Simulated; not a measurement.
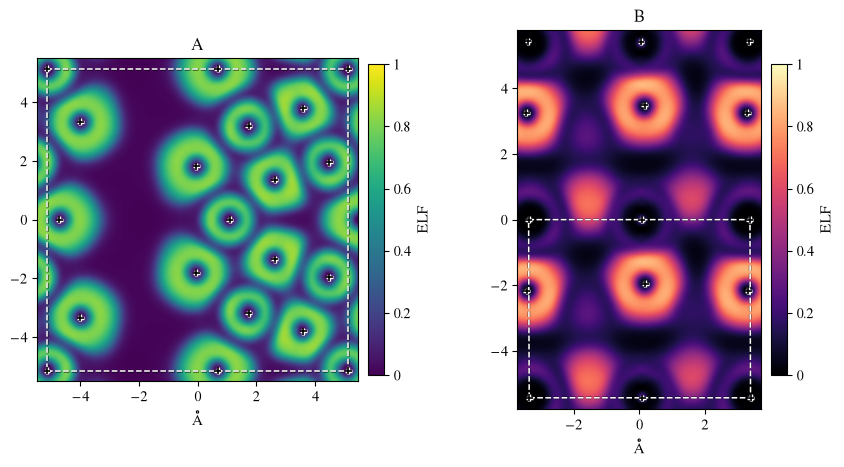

The electron localisation function of 2 systems, each on a plane through atoms (crosses mark nuclei in the plane).

The calculation used DFT r2SCAN, scalar-relativistic, plane waves, PAW.

System 1: Ta$_{3}$N$_{5}$, the (100) plane of the conventional cell. Space group Cmcm.

```
Ta N
1.0
     3.87240    0.00000    0.00000
     0.00000   10.26093    0.00000
     0.00000    0.00000   10.29614
Ta N
12 20
Cartesian
  0.0000 2.0188 7.7221
  1.9362 7.1493 7.7221
  0.0000 8.2421 2.5740
  1.9362 3.1116 2.5740
  0.0000 1.3682 0.6175
  1.9362 6.4987 0.6175
  0.0000 8.8927 5.7655
  1.9362 3.7623 5.7655
  0.0000 8.8927 9.6787
  1.9362 3.7623 9.6787
  0.0000 1.3682 4.5306
  1.9362 6.4987 4.5306
  0.0000 7.8298 7.7221
  1.9362 2.6993 7.7221
  0.0000 2.4311 2.5740
  1.9362 7.5616 2.5740
  0.0000 0.4820 6.3708
  1.9362 5.6124 6.3708
  0.0000 9.7790 1.2228
  1.9362 4.6485 1.2228
  0.0000 9.7790 3.9253
  1.9362 4.6485 3.9253
  0.0000 0.4820 9.0734
  1.9362 5.6124 9.0734
  0.0000 3.1593 5.9105
  1.9362 8.2898 5.9105
  0.0000 7.1016 0.7624
  1.9362 1.9711 0.7624
  0.0000 7.1016 4.3856
  1.9362 1.9711 4.3856
  0.0000 3.1593 9.5337
  1.9362 8.2898 9.5337
```

System 2: InGaN$_{2}$, the (010) plane of the conventional cell. Space group Cc; a generated structure, not necessarily the stable one.

```cif
data_structure
_symmetry_space_group_name_H-M 'P 1'
_symmetry_Int_Tables_number 1
_cell_length_a 6.7475
_cell_length_b 11.6108
_cell_length_c 5.4305
_cell_angle_alpha 90.000
_cell_angle_beta 90.190
_cell_angle_gamma 90.000
_cell_volume 425.44
loop_
_atom_site_label
_atom_site_type_symbol
_atom_site_fract_x
_atom_site_fract_y
_atom_site_fract_z
_atom_site_occupancy
In1 In 0.49345 0.83249 0.00205 1
In2 In 0.99345 0.33249 0.00205 1
In3 In 0.25485 0.58574 0.00191 1
In4 In 0.75485 0.08574 0.00191 1
Ga1 Ga 0.24513 0.08210 0.00301 1
Ga2 Ga 0.74513 0.58210 0.00301 1
Ga3 Ga 0.00389 0.83497 0.00078 1
Ga4 Ga 0.50389 0.33497 0.00078 1
In5 In 0.25485 0.41426 0.50191 1
In6 In 0.75485 0.91426 0.50191 1
Ga5 Ga 0.00389 0.16503 0.50078 1
Ga6 Ga 0.50389 0.66503 0.50078 1
In7 In 0.49345 0.16751 0.50205 1
In8 In 0.99345 0.66751 0.50205 1
Ga7 Ga 0.24513 0.91790 0.50301 1
Ga8 Ga 0.74513 0.41790 0.50301 1
N1 N 0.48369 0.82886 0.60320 1
N2 N 0.98369 0.32886 0.60320 1
N3 N 0.26498 0.58958 0.60816 1
N4 N 0.76498 0.08958 0.60816 1
N5 N 0.23465 0.07788 0.63787 1
N6 N 0.73465 0.57788 0.63787 1
N7 N 0.01936 0.83829 0.64302 1
N8 N 0.51936 0.33829 0.64302 1
N9 N 0.26498 0.41042 0.10816 1
N10 N 0.76498 0.91042 0.10816 1
N11 N 0.01936 0.16171 0.14302 1
N12 N 0.51936 0.66171 0.14302 1
N13 N 0.48369 0.17114 0.10320 1
N14 N 0.98369 0.67114 0.10320 1
N15 N 0.23465 0.92212 0.13787 1
N16 N 0.73465 0.42212 0.13787 1
```

Which map belongs to which system?

Answer. Panel A is system 1, Ta$_{3}$N$_{5}$: the plane holds Ta and N. Ta–N (1.95 Å): the ELF peaks at about 0.85 in the valence shell of N, 0.6 Å from its nucleus, and is about 0.30 at the midpoint. Panel B is system 2, InGaN$_{2}$: the plane holds In, Ga and N. Ga–N (1.95 Å): the ELF peaks at about 0.85 in the valence shell of N, 0.7 Å from its nucleus, and is about 0.50 at the midpoint.

Of two timed runs behind this (inputs of 16 atoms), the shorter took 95 s of wall time and the longer 5 min, on 4 threads of Arm Neoverse V1 or Intel Xeon Platinum 8375C (Ice Lake). Of these: r2SCAN cell relaxation, 5 min. Launch command: `dft run input.yaml --threads 4 --pin off --max-ram 10240MiB --backend cpu --events-out ev --progress --plain --runs-dir out`. The hosts were shared, and the program was a development build.
